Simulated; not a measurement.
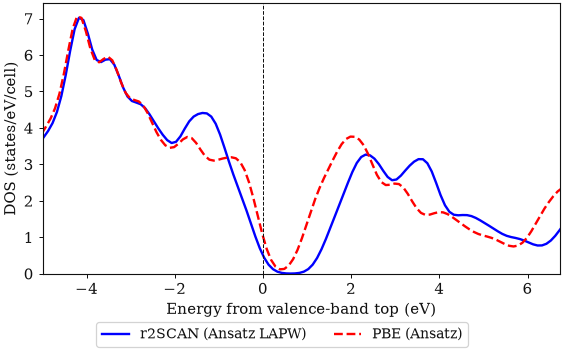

Total densities of states of CrAgS₂, space group R3m, 4 atoms in the primitive cell (a = 3.497 Å, c = 20.481 Å (hexagonal axes)), by two methods on the same cell. The DOS curves are built from the levels of the k mesh with Gaussians 0.55 eV wide, which also blur the band edges; ripples of that width can come from the mesh. Each is counted from its own valence-band top.

What changes from one method to the other?

Answer. r2SCAN (LAPW) gives a gap of 1.24 eV and PBE gives a gap of 0.72 eV.

Settings. r2SCAN (LAPW): all-electron LAPW, collinear spin, ferromagnetic start, no spin-orbit coupling, 9×9×9 k mesh, Fermi-Dirac smearing of 0.05 eV. PBE: built-in PAW, collinear spin, ferromagnetic start, no spin-orbit coupling, 9×9×9 k mesh, 420 eV cutoff, Fermi-Dirac smearing of 0.05 eV.

Gaps are the smallest over all k points computed. The two runs differ in basis as well. The run ends ferromagnetic, with 3.00 μB a cell. A cell with one magnetic atom can't hold antiferromagnetic order, which such compounds often take. LDA, GGA and most meta-GGA functionals understate gaps.

Wall time of the runs with 4 atoms in the input: PBE band structure, 14 s on 2 threads of AMD EPYC 9R45 (Zen 5); r2SCAN band structure, 4.8 min on 4 threads of AMD EPYC 7571. This isn't a like-for-like benchmark. The hosts were shared, and the program was a development build.
